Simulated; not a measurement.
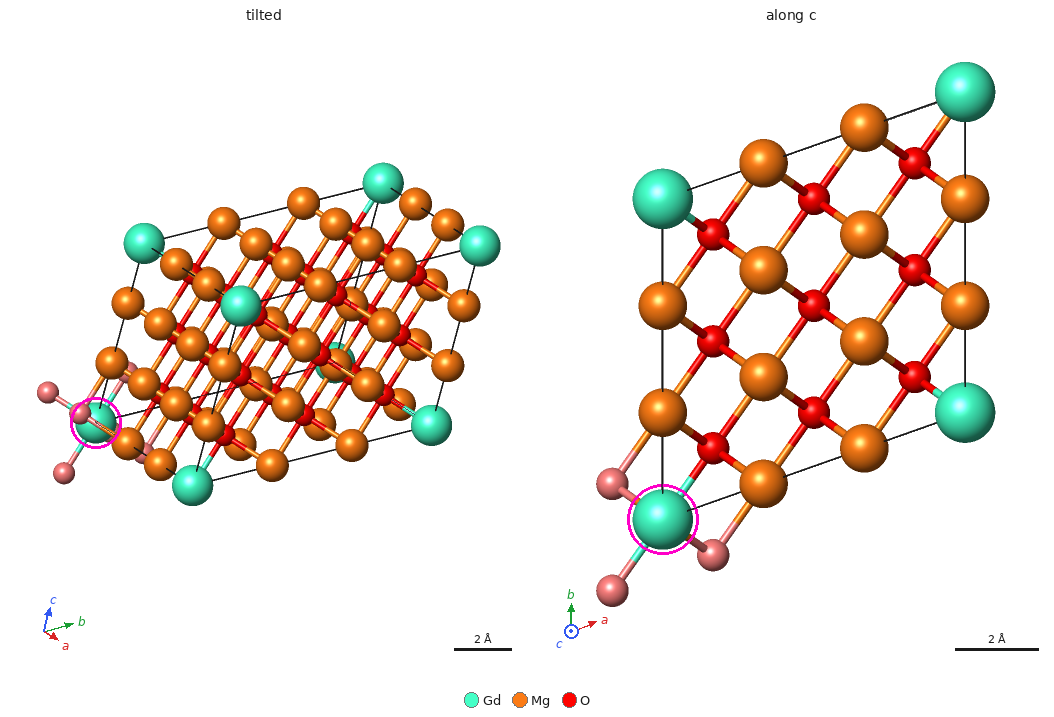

Structure drawing (ball-and-stick), viewed slightly off an axis and along the c axis. The simulation cell is drawn as a box. The neighbours of the ringed atom that lie outside the box are added in fainter colours.

Edges and angles: a = 8.946 Å, b = 8.946 Å, c = 8.946 Å, α = 60.00°, β = 60.00°, γ = 60.00°.

Pairs joined by sticks: Gd–O up to 3.41 Å, Mg–O up to 2.66 Å (cut-off distances).

The composition is GdMg26O27.

Question: Give the crystal system and centring.

Answer: Face-centred cubic.

Question: Identify the circled atom and its coordination.

Answer: It is the only gadolinium atom in the cell, bonded to six O in an octahedral arrangement at about 2.1 Å.

Question: What does the coordination shell of Mg look like?

Answer: Six O in an octahedral arrangement at about 2.1 Å.

Question: Describe the connectivity.

Answer: The bonds build a three-dimensional framework.

It goes back to a structure as deposited in the Crystallography Open Database, repeated into a supercell with a point defect put in. Earlier steps of the study may have refined or changed the cell and positions. It was the input of a calculation with the program.

At this level of theory the cell isn't at rest (compressed, at 12 GPa and force components up to 2.5 eV/Å), so its distances can differ from those at equilibrium, the more so the softer the solid.

The run behind this (54 atoms in its input) took 31 s of wall time on 4 threads of Intel Xeon 6975P-C (Granite Rapids). Launch command: `dft run input.yaml --threads 4 --pin off --max-ram 8192MiB --backend cpu --events-out ev --progress --plain --runs-dir out`. The host was shared, and the program was a development build.
